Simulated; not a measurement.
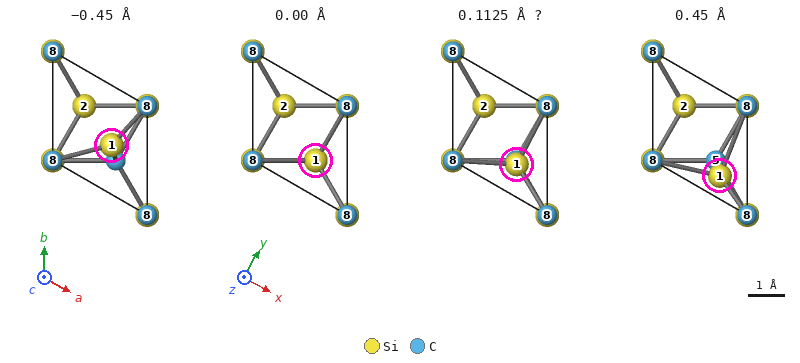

A scan of crystalline SiC (P6_3mc): a Si atom (one in each cell of 8 atoms) is moved along Cartesian [1 -1 0], all else fixed. Style: ball-and-stick. Shown: the cell of the calculation, along the c axis. The ringed atoms are those of the scanned coordinate.

The calculation used DFT PBE, scalar-relativistic, plane waves, PAW. Settings: plane-wave cutoff 420 eV; k-point mesh 12 × 12 × 4; occupations gaussian; smearing width 0.05 eV; no spin polarisation. Energies (free energies at the smearing named) are counted from the cell as listed in its source, which wasn't relaxed.

```json
{"displacement (Å)": "−0.4500", "energy change (eV/cell)": "1.54"}
{"displacement (Å)": "−0.3375", "energy change (eV/cell)": "0.93"}
{"displacement (Å)": "−0.2250", "energy change (eV/cell)": "0.44"}
{"displacement (Å)": "−0.1125", "energy change (eV/cell)": "0.12"}
{"displacement (Å)": "0.0000", "energy change (eV/cell)": "0.00"}
{"displacement (Å)": "0.1125", "energy change (eV/cell)": "?"}
{"displacement (Å)": "0.2250", "energy change (eV/cell)": "0.59"}
{"displacement (Å)": "0.3375", "energy change (eV/cell)": "1.46"}
{"displacement (Å)": "0.3938", "energy change (eV/cell)": "2.08"}
{"displacement (Å)": "0.4500", "energy change (eV/cell)": "2.86"}
```

Fill in the missing row.

Answer. A straight line between the two neighbours gives 0.29 eV/cell. A cubic through the four nearest rows (−0.1125, 0.0000, 0.2250, 0.3375) gives, with Lagrange weights, (−0.1667)(0.12) + (0.6667)(0.00) + (0.6667)(0.59) + (−0.1667)(1.46) = 0.13 eV/cell. The calculation gives 0.14 eV/cell, so the cubic is 0.01 eV/cell too low and the straight line 0.15 eV/cell too high, as the curve bends upwards here.

The whole profile:

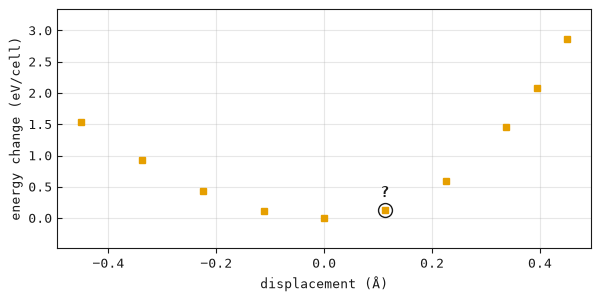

Timing: 10 of the runs behind this (PBE single point; inputs of 8 atoms) took 3.2 to 18 s of wall time each (median 12 s), on 2 threads of Intel Xeon 6975P-C (Granite Rapids). Launch command: `dft run input.yaml --threads 2 --pin off --max-ram 5120MiB --backend cpu --events-out ev --progress --plain --runs-dir out`. The hosts were shared, so the times are rough. The program was a development build.
